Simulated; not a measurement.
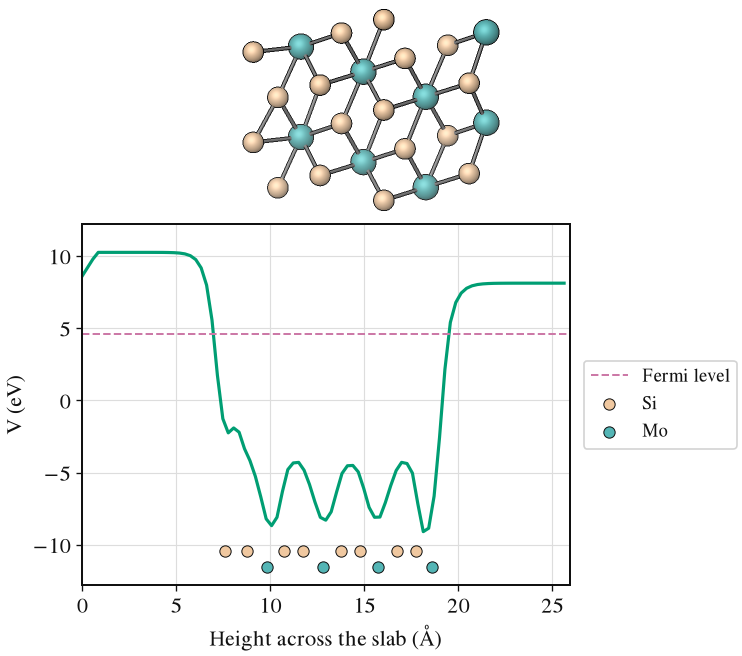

Plane-averaged electrostatic potential energy of an electron across the slab; circles at the bottom mark the heights of the atoms (positions after relaxation). The structure is drawn too.

Input of the run:

```
crystal:
  lattice:
    - [3.2168473656, 0.0, 0.0]
    - [-1.6084236828, 4.252427277, 0.0]
    - [0.0, 0.0, 25.9135778287]
  atoms:
    - { symbol: Si, position: [0.7128411267, 0.4256822533, 0.289423562] }
    - { symbol: Si, position: [0.4302218074, 0.8604436148, 0.3273227982] }
    - { symbol: Mo, position: [0.1430629341, 0.2861258682, 0.3658307884] }
    - { symbol: Si, position: [0.8559040607, 0.7118081215, 0.4043387786] }
    - { symbol: Si, position: [0.5732847415, 0.146569483, 0.4422380147] }
    - { symbol: Mo, position: [0.2861258682, 0.5722517363, 0.4807460049] }
    - { symbol: Si, position: [0.9989669948, 0.9979339897, 0.5192539951] }
    - { symbol: Si, position: [0.7163476756, 0.4326953512, 0.5571532313] }
    - { symbol: Mo, position: [0.4291888023, 0.8583776045, 0.5956612214] }
    - { symbol: Si, position: [0.1420299289, 0.2840598578, 0.6341692116] }
    - { symbol: Si, position: [0.8594106097, 0.7188212193, 0.6720684478] }
    - { symbol: Mo, position: [0.5722517363, 0.1445034727, 0.710576438] }
basis:
  ecutwfc: 420
kpoints:
  mp_grid: { grid: [11, 8, 1] }
hamiltonian:
  xc: pbe
scf:
  occupations: { method: gaussian, width: 0.1 }
output:
  forces: true
  eigenvalues: true
relax:
  adjacent_minimum: "off"
  f_tol: 0.02
  max_steps: 60
efield:
  axis: 3
  dipole_correction: true
  ramp_width: 0.04
```

Command:
```bash
dft run input.yaml --threads 1 --pin off --max-ram 2560MiB --backend cpu --events-out ev --progress --plain --runs-dir out
```

**What is the work function?**

The work function is 3.51 eV at the right face and 5.64 eV at the left.

**Do the two faces differ, and what does that say about the slab's dipole?**

The vacuum level is 2.13 eV higher at the left than at the right, so the slab carries a dipole along its normal; the ramp in the vacuum, at or near the edge of the plot, is the dipole correction that keeps each side flat.

The PBE relaxation behind this (12 atoms in its input) took 12 min on one thread of virtual AMD Turin (Zen 5), with a peak memory of 1.1 GiB. The host was shared, so the time is rough. The program was a development build.
